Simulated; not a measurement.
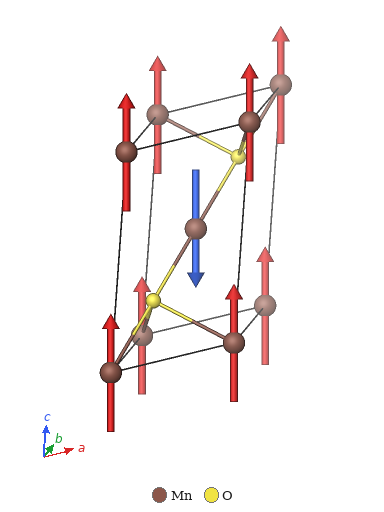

A ball-and-stick rendering, viewed slightly off an axis. The wireframe shows the cell (the run's own, in a reduced setting). Arrows are the site magnetic moments above 0.25 μB (those induced on non-metal atoms are left out); longer means larger, and red and blue are up and down (without spin-orbit coupling the axis itself is arbitrary).

This is the state reached for MnO. All computed values are from the program, DFT PBE+U, scalar-relativistic, plane waves, PAW. Settings: an energy cutoff of 420 eV, k-points about 0.20 Å⁻¹ apart, Gaussian smearing of 0.05 eV, U_eff = 1.00 eV on Mn d, collinear spins.

> How are the moments ordered?

Antiferromagnetic (within this cell). Site moments: 1 Mn +4.2 μB and 1 Mn −4.2 μB. The net spin moment of the whole cell is 0.0 μB.

Its origin is a structure as deposited in the Crystallography Open Database. Earlier steps of the study, as a rule a relaxation of our own, may have changed the cell and positions, so they can lie some per cent off the listed ones. It was the input of a calculation with the program.

At this level of theory the run's own cell isn't at rest (stretched, at -5 GPa), so its distances can differ from those at equilibrium, the more so the softer the solid, and its magnetic state may change on relaxation.

Run time: a run of the PBE+U single point behind this (4 atoms in its input) needed 6.1 s of wall time on 4 threads of Arm Neoverse V2, with a peak memory of 0.59 GiB. Command: `dft run input.yaml --threads 4 --pin off --max-ram 7168MiB --backend cpu --events-out ev --progress --plain --runs-dir out`. The host was shared with other jobs. The program was a development build.
